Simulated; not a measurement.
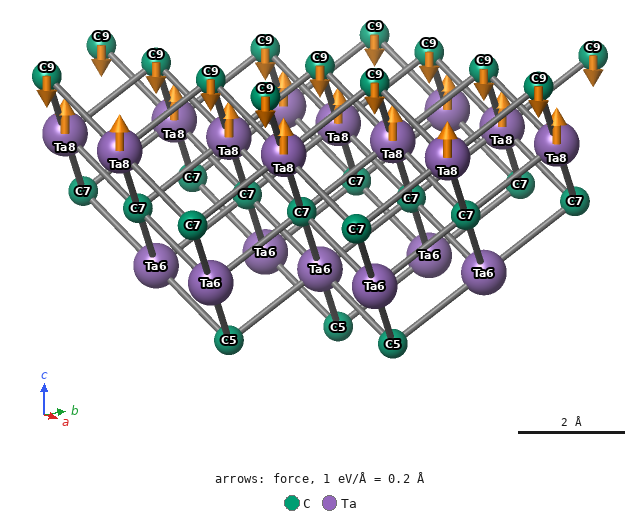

Starting geometry of a slab of composition Ta₄C₅ (cut from the Fm-3m phase) with the computed forces as orange arrows. Style: ball-and-stick. Shown: the atoms within 5.8 Å of the atom that moves most (axes of the 2 × 3 repeat of the cell, outlined in the plane, without the vacuum), slightly off an axis.

The slab is the (1 1 1) face of TaC.

The calculation used DFT PBE, scalar-relativistic, plane waves, PAW. Settings: plane-wave cutoff 420 eV; k-point mesh 12 × 12 × 1; occupations gaussian; smearing width 0.1 eV; no spin polarisation; dipole correction; atoms relaxed in a fixed cell; force threshold 0.02 eV/Å; at most 60 steps.

Question: What follows when this structure is relaxed?

Answer: It isn't relaxed: the largest force vector, on Ta atoms, is 3.51 eV/Å. The atoms end up moving mostly along the starting forces (cosine between the two patterns 0.93). Over 4 accepted moves (5 points after the start) the energy falls by 1.067 eV per cell of the calculation. Largest force component: 3.5 eV/Å at the start, 0.0094 eV/Å at the end. 1 step only repeated the SCF at the same geometry. The largest moves relative to the structure's centre, 0.19 Å, are those of C1 and C9. C9 goes along the normal (−c). Largest moves by element: C 0.19 Å, Ta 0.12 Å. The cell stays as it was. Some distances before and after: Ta8–C9 2.238 → 2.074 Å, C7–Ta8 2.238 → 2.341 Å, Ta6–Ta8 3.164 → 3.230 Å, Ta6–C7 2.238 → 2.186 Å. Bond angles that change, for instance: C7–Ta8–C9 180.0° → 169.5°, Ta8–C9–Ta8 90.0° → 99.5°, C9–Ta8–C9 90.0° → 99.5°. The run took 69 s on 2 threads of Arm Neoverse V1 (shared host), peak memory 0.52 GiB.
